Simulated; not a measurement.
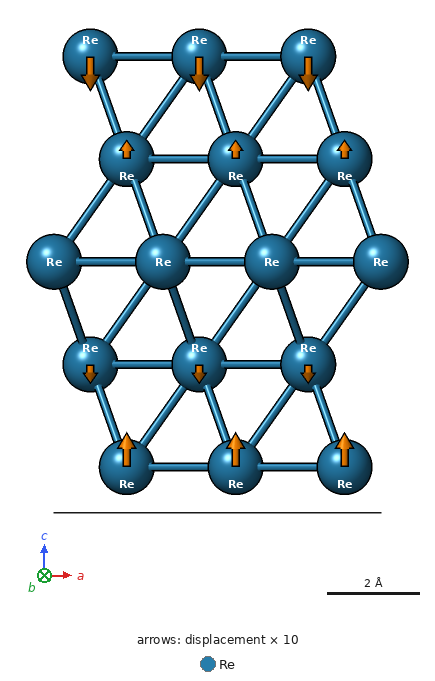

A (1 1 1) slab of Re as cut from the relaxed bulk. The orange arrows show how the atoms are displaced, magnified 10 times. A ball-and-stick model of the 3 × 3 repeat of the cell, outlined in the plane, without the vacuum, seen along the b axis.

Method: DFT PBEsol, scalar-relativistic, plane waves, PAW. Set-up: plane-wave cutoff 420 eV; occupations gaussian; smearing width 0.1 eV; no spin polarisation. The k-mesh is chosen for each cell (15×15×15, 15×15×1).

Describe the change and its computed effect.

The atoms of the slab are relaxed at the bulk's in-plane cell. The surface energy (mean of the two faces) falls from 2.99 to 2.78 J/m². The top spacing, between the Re and Re planes, goes from 2.24 to 2.12 Å (−5.4 %), the bottom one (Re to Re) from 2.24 to 2.12 Å (−5.4 %). The work function of the top face goes from 5.29 to 5.19 eV. The cell stays as it was. The largest moves relative to the layer's centre, 0.078 Å, are those of Re atoms. Near-neighbour distances before and after: Re–Re 2.744 → 2.646 to 2.780 Å.

Wall-clock times, where recorded: PBEsol single point (2 runs), 0.69 to 9.4 s each; PBEsol relaxation (5 atoms), 45 s. They ran on one thread (processor not recorded). Each time covers all that its run computed. The program was a development build.
